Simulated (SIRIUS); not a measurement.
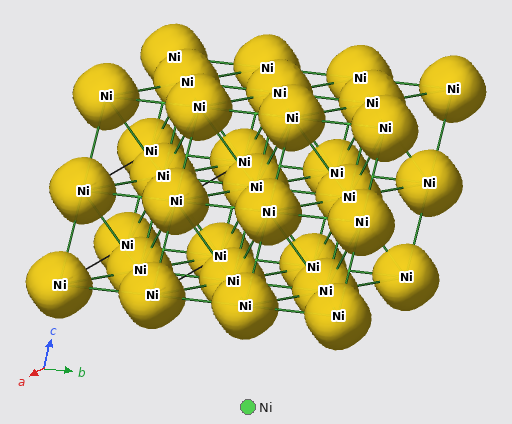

*Ni. Isosurface of the magnetisation density (up minus down) at +0.04 e/Å³ (yellow), seen slightly off an axis. Sticks mark near contacts.*

Space group P-1; a cell that goes back to a database of computed crystals (as listed there, or changed since), not necessarily the ambient phase; spin-polarised.

Theory: Kohn-Sham DFT of a periodic cell, PBEsol, all-electron FP-LAPW (SIRIUS 7.12.0).

```
Ni
1.0
     3.40049   -1.74534   -1.74704
    -0.00464    1.73649   -1.74748
     0.01655    1.75725    1.76824
Ni
2
Direct
  0.50000 0.50000 0.00000
  0.00000 0.00000 0.00000
```

> Which atoms carry the moments, and with what signs?

The largest spin moments sit on Ni: +0.7 μB (×2) in one cell of 2 atoms: parallel main moments, as they must be, since the calculation's own cell holds one magnetic site. The cell of the calculation (1 atoms) carries 0.6 μB of net spin moment.

Time and hardware: a run of the PBEsol single point behind this needed 86 s of wall time on one thread of AMD EPYC 9R45 (Zen 5). The host was shared, so the time is rough.
